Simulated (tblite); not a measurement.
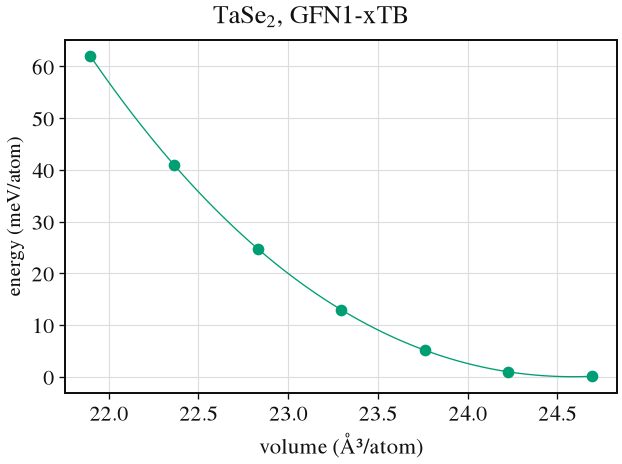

Caption: Energy against volume for TaSe₂, space group R3m (No. 160).

A third-order Birch–Murnaghan fit gives V0 = 24.59 Å³/atom, B0 = 56.1 GPa and B′ = 3.8. The energy falls from 61.95 meV/atom at volume 21.90 Å³/atom to 0.08 meV/atom at 24.69 Å³/atom.

Method: tight-binding or semiempirical theory, no spin polarisation; energies at scaled volumes of the given cell, shape and fractions fixed, counted from the fit's minimum, third-order Birch-Murnaghan fit (tblite 0.8.0). Level: GFN1-xTB.

- k mesh: 1×1×1
- occupations: Fermi–Dirac
- smearing width: 0.05 eV
- potentials: the method's own minimal valence basis
- program settings: supercell 2,2,2

Cell as given: a = 13.381 Å, b = 13.381 Å, c = 13.381 Å, α = 15.00°, β = 15.00°, γ = 15.00°; 6 atoms.

Note: gamma point supercell; settings unsound, not the property of this crystal; shape and atomic fractions are frozen while scaling, which makes layered, chain and framework solids too stiff.

Timing: 8 timed runs behind this took 9.8 to 71 s of wall time each (median 10 s), on one thread of Arm Neoverse V1. The hosts were shared with other jobs, which can slow a run.
